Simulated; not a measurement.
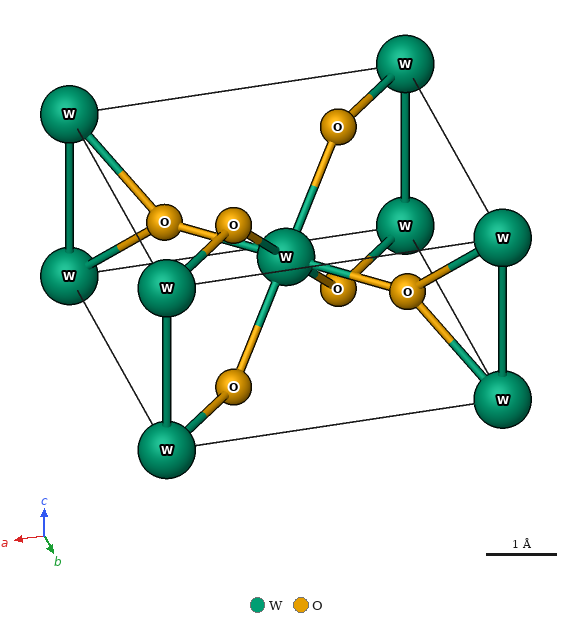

*The structure as given in the input (ball-and-stick view of the cell of the calculation, seen at an oblique angle).*

Near neighbours in the crystal (not all of them lie inside the picture): W has 6 O at 1.98 to 2.06 Å and 2 W at 2.70 Å; O has 3 W at 1.98 to 2.06 Å.

# Single-point calculation of WO$_{2}$

System: WO$_{2}$ (6 atoms in the cell).
Method: DFT HSE06, scalar-relativistic, plane waves, PAW (unnamed code).

The structure derives from an entry of the Crystallography Open Database. The run did not end well.

What the program printed:
```
Warning: output.stress: scf.convergence.dr2_threshold = 1e-7 eV (the SCF's general default) is looser than the 6e-10 eV advised for a printed stress (1e-10 eV for each atom of the cell: 6). What an SCF threshold leaves in a stress goes as its square root, and in the free energy as the threshold itself, and one threshold admits the most on a small cell: of the crystals measured, under no hybrid functional and no lock of the moments, on runs that ended without the residual-converged pass, on stresses that held no estimate of that error, the worst erred by over 100 MPa in a component at 1e-7 eV an atom and by under 5 at 1e-10. Set scf.convergence.dr2_threshold to 6e-10 eV or tighter. The threshold is an SCF's pass mark: one that does not reach it within its budget of iterations ends unconverged, or closes short of it on a stop that the run arms, and scf.convergence.dr2_threshold's page says what that costs each kind of run
Warning: output.stress: scf.exx.energy_threshold = 1e-6 eV is looser than the 6e-8 eV advised for a stress under a hybrid functional (1e-8 eV for each atom of the cell: 6). Every SCF of the exchange loop can meet its threshold on dr2 while the loop round them stops early: no threshold on dr2 bounds what that leaves in the stress. Set scf.exx.energy_threshold to 6e-8 eV or tighter. The threshold is the loop's pass mark: a loop that does not reach it within its budget of cycles ends unconverged, and scf.exx.energy_threshold's page has the law
Engine: dft, x86_64-unknown-linux-gnu
Pseudopotentials: kind: paw
Pseudopotential: W, paw, valence charge 14, recommended cutoff 420 eV (normal), W.paw
Pseudopotential: O, paw, valence charge 6, recommended cutoff 420 eV (normal), O.paw
Functional definition: HSE06
  parameter a = 0.25
  parameter omega = 0.11/bohr
  exchange = pbe_x - a*pbe_x_sr(omega) + a*exact_x_sr(omega)
  correlation = pbe_c
Crystal: 6 atoms, lattice volume = 67.410 Å³
Basis set: ecut = 420 eV, 1333 PW (Γ), exchange–correlation on 72×72×40 points (8 copies of the dense FFT grid, shifted against one another)
Bands: 32, of which v1, the nominal top of the filled ones, is band 26 counted from 1 (25 counted from 0)
Symmetry: 16 space group operations
Space group: P42/mnm (ITA 136), of the structure as read, at distance tolerance 4.1e-5 Å
k-points: 60 of 360
Non-local potential: W, projectors of the file, l = 0: 3, l = 1: 2, l = 2: 2, l = 3: 1
Non-local potential: O, projectors of the file, l = 0: 2, l = 1: 2, l = 2: 1
PAW form: soft (Blöchl's): semilocal exchange-correlation on the pseudo side does not see the compensation charge
PAW frozen core: W, regenerated for the run's functional, and the local potential with it (the file was generated under x = pbe(κ = 0.804, μ = 0.2195149727645171), c = pbe(β = 0.06672455060314922))
PAW frozen core: O, regenerated for the run's functional, and the local potential with it (the file was generated under x = pbe(κ = 0.804, μ = 0.2195149727645171), c = pbe(β = 0.06672455060314922))
PAW one-centre angular grid: W, 590 points (default); XC on 64 Gauss nodes
PAW one-centre angular grid: O, 110 points (default); XC on 96 Gauss nodes
Initial density: superposition of atomic densities (neutral atoms: chi_scale 0, normalization atom), corrected by the library's trained network
Initial wavefunctions: pseudopotential atomic-orbital guess
Functional: x = pbe(κ = 0.804, μ = 0.2195149727645171), c = pbe(β = 0.06672455060314922), warm-up for x = pbe(κ = 0.804, μ = 0.2195149727645171) + 0.25 (exact − pbe) at short range (hse, ω = 0.20786987370883472 Å⁻¹), c = pbe(β = 0.06672455060314922); HSE06 as pw.x's `hse` composes it (authors' and Libxc's form: `xc: wpbeh`)
SCF iter   1: F=—  HF=-23040.656314 eV  |F-HF|=—  |Δ(HF+E_count)|=         —  Δρ=7.03e-3  dr2=3.53e-2  ethr=1.77e-3  ⟨swp⟩=5.2  Hψ=7846  notcnv=0
preconditioner: auto → none  [insulator: Δε(μ)=0.167 eV  Ē_g=11.233 eV  σ=0.100 eV  W_gap=0.74  n_scr=14 (ndim 8)  ℏωp=27.1 eV  f_vac=0.054  D(μ)=1.20/eV (n_scr^D=8)]
SCF iter   2: F=—  HF=-23040.653550 eV  |F-HF|=—  |Δ(HF+E_count)|=   2.76e-3  Δρ=6.39e-3  dr2=2.40e-2  ethr=6.78e-5  ⟨swp⟩=4.1  Hψ=5505  notcnv=0  defer=4
iter 3 solved again at ethr=1.76e-6 eV; its pass at ethr=4.62e-5 eV (dr2=9.17e-4 eV) is discarded
SCF iter   3: F=—  HF=-23040.648722 eV  |F-HF|=—  |Δ(HF+E_count)|=   4.83e-3  Δρ=1.71e-3  dr2=9.44e-4  ethr=1.76e-6  ⟨swp⟩=3.0  Hψ=8074  notcnv=0
SCF iter   4: F=—  HF=-23040.649039 eV  |F-HF|=—  |Δ(HF+E_count)|=   3.17e-4  Δρ=5.79e-4  dr2=6.28e-5  ethr=1.76e-6  ⟨swp⟩=3.0  Hψ=3761  notcnv=0
SCF iter   5: F=—  HF=-23040.649157 eV  |F-HF|=—  |Δ(HF+E_count)|=   1.18e-4  Δρ=8.50e-5  dr2=2.83e-6  ethr=1.21e-7  ⟨swp⟩=3.2  Hψ=4860  notcnv=0
SCF iter   6: F=—  HF=-23040.649158 eV  |F-HF|=—  |Δ(HF+E_count)|=   1.30e-6  Δρ=2.13e-5  dr2=1.56e-7  ethr=5.44e-9  ⟨swp⟩=3.1  Hψ=4069  notcnv=0
SCF iter   7: F=—  HF=-23040.649158 eV  |F-HF|=—  |Δ(HF+E_count)|=   1.08e-7  Δρ=4.30e-6  dr2=1.23e-8  ethr=3.01e-10  ⟨swp⟩=4.0  Hψ=5097  notcnv=0
SCF iter   8: F=-23040.649158 eV  HF=-23040.649158 eV  |F-HF|=2.15e-10  |Δ(HF+E_count)|=   1.13e-9  Δρ=9.21e-7  dr2=5.30e-10  ethr=2.37e-11  ⟨swp⟩=3.1  Hψ=3889  notcnv=0
SCF 1 converged in 8 iterations: F = -23040.649158 eV  dr2 = 5.30e-10
  greatest PAW one-centre occupation: 0.999 electrons in one spin orbital (limit 2), on the W atom at site 1 (counted from 0), in its partial waves of l = 0
Initial density: handed on by an earlier stage of this run
Initial wavefunctions: those handed on with the density
Functional: x = pbe(κ = 0.804, μ = 0.2195149727645171) + 0.25 (exact − pbe) at short range (hse, ω = 0.20786987370883472 Å⁻¹), c = pbe(β = 0.06672455060314922); HSE06 as pw.x's `hse` composes it (authors' and Libxc's form: `xc: wpbeh`)
Exchange kernel: α = 0.2500, screened, ω = 0.2079 Å⁻¹, Wigner–Seitz truncation, v(0) = 1046.9229 eV·Å³, q-mesh 6×6×10, nearest image of the exchange supercell L = 27.00 Å, pair-density grid 30×30×20, without the augmentation charges, whose exchange is taken in its separable form by FFT convolution over the k-point mesh (sized by the pseudopotential files, 36×36×20 at the most), smooth part of the exact exchange by density-matrix convolution
Frozen-core exchange: fock
iter 1 solved again at ethr=2.68e-4 eV; its pass at ethr=1.00e-1 eV (dr2=1.39e-1 eV) is discarded
SCF iter   1: F=—  HF=-23040.901383 eV  |F-HF|=—  |Δ(HF+E_count)|=         —  Δρ=1.49e-2  dr2=2.05e-1  ethr=2.68e-4  ⟨swp⟩=4.1  Hψ=8425  notcnv=0
preconditioner: auto → Kerker (q_TF=auto, 2.613 Å⁻¹)  [metal: Δε(μ)=0.058 eV  Ē_g=13.202 eV  σ=0.100 eV  W_gap=0.32  n_scr=14 (ndim 8)  ℏωp=27.1 eV  f_vac=0.055  D(μ)=0.88/eV (n_scr^D=4)]
SCF iter   2: F=—  HF=-23040.849710 eV  |F-HF|=—  |Δ(HF+E_count)|=   5.17e-2  Δρ=7.78e-3  dr2=4.43e-2  ethr=2.68e-4  ⟨swp⟩=3.0  Hψ=4133  notcnv=0
SCF iter   3: F=—  HF=-23040.836064 eV  |F-HF|=—  |Δ(HF+E_count)|=   1.36e-2  Δρ=1.88e-3  dr2=1.15e-2  ethr=6.71e-5  ⟨swp⟩=3.0  Hψ=4236  notcnv=0
SCF iter   4: F=—  HF=-23040.867036 eV  |F-HF|=—  |Δ(HF+E_count)|=   3.10e-2  Δρ=3.22e-3  dr2=6.93e-3  ethr=7.20e-6  ⟨swp⟩=4.0  Hψ=5261  notcnv=0
SCF iter   5: F=—  HF=-23040.865224 eV  |F-HF|=—  |Δ(HF+E_count)|=   1.81e-3  Δρ=7.53e-4  dr2=1.13e-3  ethr=7.20e-6  ⟨swp⟩=3.0  Hψ=3968  notcnv=0
SCF iter   6: F=—  HF=-23040.865186 eV  |F-HF|=—  |Δ(HF+E_count)|=   3.81e-5  Δρ=1.50e-4  dr2=8.67e-4  ethr=4.95e-7  ⟨swp⟩=2.5  Hψ=3602  notcnv=0
SCF iter   7: F=—  HF=-23040.867805 eV  |F-HF|=—  |Δ(HF+E_count)|=   2.62e-3  Δρ=8.22e-4  dr2=4.58e-4  ethr=5.82e-8  ⟨swp⟩=4.3  Hψ=6000  notcnv=0
SCF iter   8: F=—  HF=-23040.868201 eV  |F-HF|=—  |Δ(HF+E_count)|=   3.96e-4  Δρ=3.45e-4  dr2=5.95e-5  ethr=5.82e-8  ⟨swp⟩=4.5  Hψ=5605  notcnv=0
SCF iter   9: F=-23040.868190 eV  HF=-23040.868195 eV  |F-HF|=4.70e-6  |Δ(HF+E_count)|=   5.78e-6  Δρ=7.03e-5  dr2=5.80e-6  ethr=5.82e-8  ⟨swp⟩=4.0  Hψ=4675  notcnv=0
SCF 2 stopped early in 9 iterations: F = -23040.868190 eV  dr2 = 5.80e-6
  Residual-converged pass: ⟨swp⟩=4.0  Hψ=5943  notcnv=0  max |occ|·‖R‖ = 6.3e-6 eV (tolerance 6.7e-6 eV)  dr2=5.98e-6  dr2_onsite=1.09e-7  max |Δocc| = 7.7e-9
hybrid outer 1: dexx = +4.582e-2 eV, tail = 5.75e-5 eV
Exchange kernel: α = 0.2500, screened, ω = 0.2079 Å⁻¹, Wigner–Seitz truncation, v(0) = 1046.9229 eV·Å³, q-mesh 6×6×10, nearest image of the exchange supercell L = 27.00 Å, pair-density grid 30×30×20, without the augmentation charges, whose exchange is taken in its separable form by FFT convolution over the k-point mesh (sized by the pseudopotential files, 36×36×20 at the most), smooth part of the exact exchange by density-matrix convolution
Frozen-core exchange: fock
SCF iter   1: F=—  HF=-23040.867992 eV  |F-HF|=—  |Δ(HF+E_count)|=         —  Δρ=7.00e-5  dr2=1.51e-6  ethr=5.53e-7  ⟨swp⟩=4.5  Hψ=4889  notcnv=0
preconditioner: auto → Kerker (q_TF=auto, 2.613 Å⁻¹)  [metal: Δε(μ)=0.087 eV  Ē_g=12.994 eV  σ=0.100 eV  W_gap=0.40  n_scr=14 (ndim 8)  ℏωp=27.1 eV  f_vac=0.055  D(μ)=0.59/eV (n_scr^D=0)]
SCF iter   2: F=—  HF=-23040.867993 eV  |F-HF|=—  |Δ(HF+E_count)|=   9.63e-7  Δρ=4.05e-5  dr2=4.43e-7  ethr=2.81e-9  ⟨swp⟩=4.0  Hψ=5043  notcnv=0
SCF iter   3: F=—  HF=-23040.867993 eV  |F-HF|=—  |Δ(HF+E_count)|=   2.63e-8  Δρ=1.39e-5  dr2=9.49e-8  ethr=8.38e-10  ⟨swp⟩=3.4  Hψ=3851  notcnv=0  defer=8
SCF iter   4: F=—  HF=-23040.867993 eV  |F-HF|=—  |Δ(HF+E_count)|=   1.80e-9  Δρ=6.15e-6  dr2=3.22e-8  ethr=1.82e-10  ⟨swp⟩=3.5  Hψ=4659  notcnv=0  defer=1
SCF iter   5: F=—  HF=-23040.867993 eV  |F-HF|=—  |Δ(HF+E_count)|=   1.04e-9  Δρ=2.74e-6  dr2=5.55e-9  ethr=6.09e-11  ⟨swp⟩=3.6  Hψ=4725  notcnv=0  defer=1
SCF iter   6: F=-23040.867993 eV  HF=-23040.867993 eV  |F-HF|=1.48e-9  |Δ(HF+E_count)|=  7.35e-10  Δρ=1.84e-6  dr2=2.38e-9  ethr=1.01e-11  ⟨swp⟩=3.7  Hψ=4079  notcnv=0  defer=1
SCF 3 converged in 6 iterations: F = -23040.867993 eV  dr2 = 2.38e-9
  Residual-converged pass: ⟨swp⟩=4.0  Hψ=5350  notcnv=0  max |occ|·‖R‖ = 2.7e-7 eV (tolerance 2.7e-7 eV)  dr2=2.45e-9  dr2_onsite=1.03e-10  max |Δocc| = 3.8e-12
```

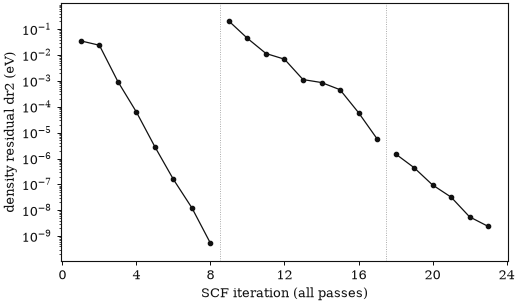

*Convergence of the self-consistent field: density residual dr2 against the SCF iteration. The run starts with a semilocal functional; after that each stretch between dotted lines is one SCF of the hybrid functional between two exact rebuilds of the exchange operator by the outer loop. Early passes are stopped at a loose threshold.*

The passes take 8, 9 and 6 iterations.

```
hybrid outer 2: dexx = +1.207e-6 eV, tail = 2.41e-8 eV, Δε = 3.62e-3 eV (about 8.83e-5 eV left of the loop's levels), ΔF = 1.99e-3 eV/Å (tail 4.64e-4)
NSCF: frozen V_eff on 39 k-points
```

This output came from the following input.

Input file:
```yaml
crystal:
  lattice:
    - [4.9966657509, 0.0, 0.0]
    - [0.0, 4.9966657509, 0.0]
    - [0.0, 0.0, 2.7000042454]
  atoms:
    - { symbol: W, position: [0.0, 0.0, 0.0] }
    - { symbol: W, position: [0.5, 0.5, 0.5] }
    - { symbol: O, position: [0.2804463553, 0.2804463553, 0.0] }
    - { symbol: O, position: [0.2195536447, 0.7804463553, 0.5] }
    - { symbol: O, position: [0.7195536447, 0.7195536447, 0.0] }
    - { symbol: O, position: [0.7804463553, 0.2195536447, 0.5] }
basis:
  ecutwfc: 420
kpoints:
  mp_grid: { grid: [6, 6, 10] }
  band_path:
    path:
      - [[0.0, 0.0, 0.0], [0.0, 0.5, 0.0], [0.5, 0.5, 0.0], [0.0, 0.0, 0.0], [0.0, 0.0, 0.5], [0.0, 0.5, 0.5], [0.5, 0.5, 0.5], [0.0, 0.0, 0.5]]
      - [[0.0, 0.5, 0.0], [0.0, 0.5, 0.5]]
      - [[0.5, 0.5, 0.0], [0.5, 0.5, 0.5]]
    npoints: 4
hamiltonian:
  xc: hse06
scf:
  occupations: { method: gaussian, width: 0.1 }
output:
  forces: true
  stress: true
  eigenvalues: true
  populations: true
  dos: { projected: true, de: 0.02 }
  bader: false
  write_density: true
  write_potential: true
  elf: true
  volumetric_format: npy
```

Run as:
```bash
dft run input.yaml --threads 2 --pin off --max-ram 5120MiB --backend cpu --events-out ev --progress --plain --runs-dir out
```

Outcome:

| quantity | value |
| --- | --- |
| outcome | stopped at the time limit |
| space group (tolerance 0.01 Å) | P4₂/mnm (136) |
| hardware | 2 threads of AMD EPYC 7571, 32 GiB of memory available, shared host |
| wall time | 25 min (CPU time 48 min) |
| peak memory | 4.4 GiB |

What went wrong:

The run was cut off by its time limit, so the output is incomplete. The program warns: the exchange loop's threshold is looser than advised for the stress; the SCF threshold is looser than advised for the printed stress.
